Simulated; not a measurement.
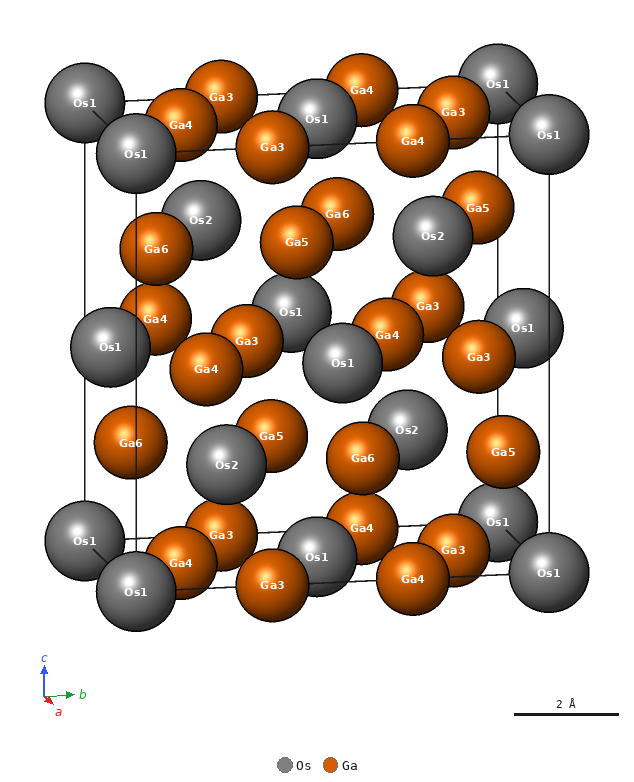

Figure 1. The structure (spheres-only view of the cell 4 times as large as that of the calculation, set on its symmetry axes, seen slightly off an axis; atoms are numbered from 1 in the order of the input).

## Mending a single-point calculation on Ga2Os

System: Ga2Os (Fddd, 6 atoms in the cell).
Method of the first run: DFT, PBE, plane waves, norm-conserving potentials, spin-orbit coupling.

The structure derives from an entry of the Crystallography Open Database. Text and figures count atoms from 1; the logs count them from 0 in places.

**The input, the first run**
```yaml
crystal:
  lattice:
    - [0.0, 2.34665291, 4.33041625]
    - [4.08040365, 0.0, 4.33041625]
    - [4.08040365, 2.34665291, 0.0]
  atoms:
    - { symbol: Os, position: [0.0, 0.0, 0.0] }
    - { symbol: Os, position: [0.25, 0.25, 0.25] }
    - { symbol: Ga, position: [0.67, 0.33, 0.33] }
    - { symbol: Ga, position: [0.33, 0.67, 0.67] }
    - { symbol: Ga, position: [0.58, 0.92, 0.92] }
    - { symbol: Ga, position: [0.92, 0.58, 0.58] }
  symmetry: { tolerance: 0.0003 }
kpoints:
  mp_grid: { grid: [5, 5, 5], shift: [0, 0, 0] }
magnetization:
  spin_polarized: true
  spin_orbit: true
scf:
  occupations: { method: methfessel_paxton, width: 0.0848 }
  max_iter: 75
hamiltonian:
  pseudopotentials: { kind: nc }
  xc: pbe
basis:
  ecutwfc: 420
output:
  forces: true
  stress: true
  eigenvalues: true
```

Command:
```bash
dft run input.yaml --threads 1 --pin off --max-ram 2560MiB --backend cpu --events-out ev --progress --plain --runs-dir out
```

Hardware: 1 thread of Arm Neoverse V1, 24 GiB of memory available, shared host.

**Output (the first run)**
```
Error: 2 input errors — fix all and re-run
  1. inconsistent input (magnetization.spin_orbit, magnetization.noncollinear): true requires noncollinear: true — spin–orbit coupling acts on 2-spinor wavefunctions; set both flags
  2. inconsistent input (magnetization.spin_orbit, hamiltonian.pseudopotentials.kind): true requires a fully-relativistic hamiltonian.pseudopotentials.kind (nc_fr or paw_fr), or kind: all_electron without datasets and paw, which then solves Dirac's equation on LAPW. paw_fr resolves this project's PAW files (source: dft) by j as it reads them
```

Diagnose this run and give a change of the input that cures it.

Answer. This input holds a deliberate fault: spin-orbit coupling on scalar files (`magnetization` and `hamiltonian.pseudopotentials`). The program refused the input: “2 input errors — fix all and re-run 1. inconsistent input (magnetization.spin_orbit, magnetization.noncollinear): true requires noncollinear: true — spin–orbit coupling acts on 2-spinor wavefunctions; set both flags 2 …”

A run of the same system that converges differs from this input as follows (lines with − go, lines with + come):
```diff
-  spin_polarized: true
-  spin_orbit: true
+  spin_polarized: false
-  max_iter: 75
-  pseudopotentials: { kind: nc }
+  pseudopotentials: { kind: paw }
```

**Output, shortened to warnings, some set-up lines, iterations and results (the second run)**
```
Basis set: ecut = 420 eV, 1609 PW (Γ), exchange–correlation on 72×80×64 points (8 copies of the dense FFT grid, shifted against one another)
Symmetry: 8 space group operations
k-points: 27 of 125
Initial density: superposition of atomic densities (neutral atoms: chi_scale 0, normalization atom), corrected by the library's trained network
[...]
SCF iter   1: F=—  HF=-37901.888599 eV  |F-HF|=—  |Δ(HF+E_count)|=         —  Δρ=2.94e-3  dr2=2.33e-3  ethr=1.77e-3  ⟨swp⟩=6.4  Hψ=4751  notcnv=0  defer=3
SCF iter   2: F=—  HF=-37901.890817 eV  |F-HF|=—  |Δ(HF+E_count)|=   2.22e-3  S|Δr|=    0.00e0  Δρ=1.72e-3  dr2=7.64e-4  ethr=2.78e-6  ⟨swp⟩=2.2  Hψ=2532  notcnv=0  defer=8
SCF iter   3: F=—  HF=-37901.891632 eV  |F-HF|=—  |Δ(HF+E_count)|=   8.16e-4  S|Δr|=    0.00e0  Δρ=3.10e-4  dr2=3.89e-5  ethr=9.10e-7  ⟨swp⟩=2.0  Hψ=2224  notcnv=0
SCF iter   4: F=—  HF=-37901.891593 eV  |F-HF|=—  |Δ(HF+E_count)|=   3.98e-5  S|Δr|=    0.00e0  Δρ=8.98e-5  dr2=2.75e-6  ethr=4.63e-8  ⟨swp⟩=2.0  Hψ=2164  notcnv=0
SCF iter   5: F=—  HF=-37901.891593 eV  |F-HF|=—  |Δ(HF+E_count)|=   8.66e-7  S|Δr|=    0.00e0  Δρ=2.61e-5  dr2=2.04e-7  ethr=3.28e-9  ⟨swp⟩=2.1  Hψ=1724  notcnv=0
SCF iter   6: F=-37901.891594 eV  HF=-37901.891594 eV  |F-HF|=1.02e-10  |Δ(HF+E_count)|=   1.92e-7  S|Δr|=    0.00e0  Δρ=3.45e-6  dr2=5.50e-9  ethr=1.19e-10  ⟨swp⟩=6.6  …
SCF 1 converged in 6 iterations: F = -37901.891594 eV  dr2 = 5.50e-9
SCF converged after 6 iterations
Stability not checked: this state was not tested for a lower state beside it, because cold or Methfessel-Paxton smearing, or corrected tetrahedra, fill the levels in a way that the test cannot read (fill_not_monotonic; see scf.lower_state_search)
Free energy (F): -37901.891594 eV
Harris-Foulkes:  -37901.891594 eV  (|F-HF|=1.02e-10)
Internal energy: -37901.891594 eV  (E = F + TS)
E sigma→0 (E₀):  -37901.891594 eV
Fermi energy:    18.413013 eV
Step filling:    the computed levels leave a gap of 0.7337 eV = 8.7 smearing widths at the electron count; against every level under it full and every level over it empty, smearing changes F+E_penalty+E_count by +7.61e-9 meV and its σ→0 estimate by -6.53e-8 meV
--- Per-component energies (eV) ---
  E_band       = -78.912920
  E_kinetic    = 1605.046791
  E_local      = -7864.819545  (includes V_loc(G=0)·N_el)
  E_nonlocal   = 1694.691996
  E_hartree    = 3680.346655
  E_xc         = -816.820660
  E_vxc        = -809.734313  (∫ρ·V_xc dr)
  E_paw        = -25979.787583  (= ΣΔE_a)
  E_vpaw       = -2064.789516  (= ΣTr[D̂ρ^β])
  E_aug_tail   = -0.000607  (compensation charges beyond the density's cutoff)
  E_ewald      = -10220.548640
  E_smearing   = 0.000000  (= −TS)
  E_closure    = -0.000000  (closes the sum)
  Σ components = -37901.891594   (vs F -37901.891594, Δ=0.00e0)
--- Forces (eV/Å), atoms counted from 1 ---
  atom   1  Os     0.00000000     0.00000000     0.00000000
  atom   2  Os     0.00000000     0.00000000     0.00000000
  atom   3  Ga     0.26078040     0.00000000     0.00000000
  atom   4  Ga    -0.26078040     0.00000000     0.00000000
  atom   5  Ga    -0.26078040     0.00000000     0.00000000
  atom   6  Ga     0.26078040     0.00000000     0.00000000
  max |Σ_I F_I| component: 0.00e0 eV/Å
--- Stress (GPa, compression-positive) ---
       10.055973       0.000000       0.000000
        0.000000      11.117072       0.000000
        0.000000       0.000000      11.407267
  P = ⅓ Tr σ = 10.8601 GPa (108.601 kbar)
```

**The two runs side by side**

```tsv
quantity	the first run	the second run
outcome	refused	converged
free energy per atom (eV)	–	−6316.9819
pressure (GPa)	–	10.86
volume per atom (Å³)	–	13.82
largest force (eV/Å)	–	0.261
SCF iterations	–	6
irreducible k-points	–	27
plane waves at Γ	–	1609
```

Notes on the second run: Spin–orbit coupling is left out, which matters for Os. The cell is under a pressure of 10.9 GPa at this level, so it is not at its equilibrium volume.
